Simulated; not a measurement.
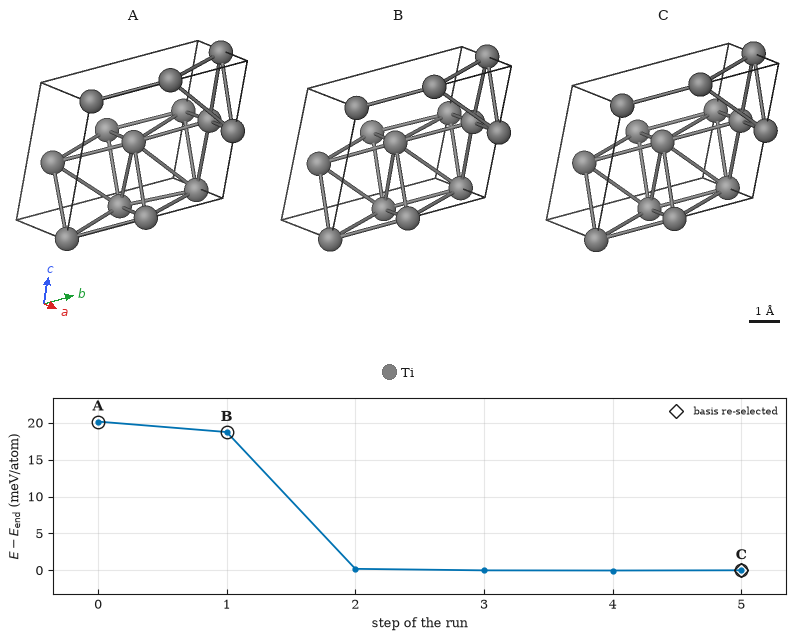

Frames of a relaxation of a crystal of Ti (set up in P1), marked on the history of the run. The picture is a ball-and-stick view of the cell of the calculation, reduced to other axes, seen slightly off an axis. Lengths and directions refer to the drawn axes.

Case: all atoms moved at random, sigma 0.05 Å for each component, cell strained at random, sigma 0.01; relaxed back.

All numbers below come from DFT PBEsol, scalar-relativistic, plane waves, PAW. (plane-wave cutoff 420 eV; k-point mesh 8 × 8 × 8; occupations gaussian; smearing width 0.15 eV; no spin polarisation; cell and atoms relaxed; force threshold 0.01 eV/Å; at most 80 steps)

Question: What happens along the run?

Answer: The energy falls by 20.2 meV per atom in 4 accepted moves (5 points after the start). The largest force component goes from 0.43 to 0.0003 eV/Å. The pressure goes from −2.72 to 0.00 GPa. At 1 point the geometry stayed and the basis and grid were re-selected for the new cell (energy shift of less than 0.05 meV per atom at most each time). A Ti atom moves most relative to the cell: 0.10 Å along [3 −1 −3]. Cell: a 5.729 → 5.738 Å (+0.2 %), b 5.745 → 5.737 Å (−0.1 %), c 5.821 → 5.737 Å (−1.4 %), α 60.9° → 60.0°, β 60.7° → 60.0°, γ 60.4° → 60.0°. Volume −2.8 %. Among the contacts that change: Ti–Ti 3.052 → 2.869 Å, Ti–Ti 3.009 → 2.868 Å, Ti–Ti 2.738 → 2.869 Å, Ti–Ti 2.983 → 2.869 Å. The space group (tolerance 0.01 Å) goes from P1 (No. 1) to Fm-3m (No. 225). Energy changes below include the shifts from bases selected anew. From step 0 to 1: a Ti atom moves most (0.12 Å), volume −7.6 %, energy −1.4 meV per atom. From step 1 to 5: a Ti atom moves most (0.04 Å), volume +5.2 %, energy −18.7 meV per atom.

```json
{"step": "0", "E − E(0), meV/atom": "0.00", "largest force component, eV/Å": "0.4257", "pressure, GPa": "-2.72", "volume, Å³/atom": "17.177", "note": ""}
{"step": "1", "E − E(0), meV/atom": "-1.42", "largest force component, eV/Å": "0.2174", "pressure, GPa": "6.30", "volume, Å³/atom": "15.874", "note": ""}
{"step": "2", "E − E(0), meV/atom": "-19.96", "largest force component, eV/Å": "0.0110", "pressure, GPa": "-0.36", "volume, Å³/atom": "16.746", "note": ""}
{"step": "3", "E − E(0), meV/atom": "-20.17", "largest force component, eV/Å": "0.0094", "pressure, GPa": "-0.03", "volume, Å³/atom": "16.697", "note": ""}
{"step": "4", "E − E(0), meV/atom": "-20.18", "largest force component, eV/Å": "0.0003", "pressure, GPa": "0.00", "volume, Å³/atom": "16.693", "note": ""}
{"step": "5", "E − E(0), meV/atom": "-20.16", "largest force component, eV/Å": "0.0003", "pressure, GPa": "0.00", "volume, Å³/atom": "16.693", "note": "same geometry, new basis"}
```

Cost: the PBEsol cell relaxation behind this (8 atoms in its input) took 8.5 min of wall time on 2 threads of Intel Xeon Platinum 8259CL (Skylake/Cascade Lake), with a peak memory of 1.6 GiB. Command: `dft run input.yaml --threads 2 --pin off --max-ram 5120MiB --backend cpu --events-out ev --progress --plain --runs-dir out`. The host was shared, so the time is rough. The program was a development build.
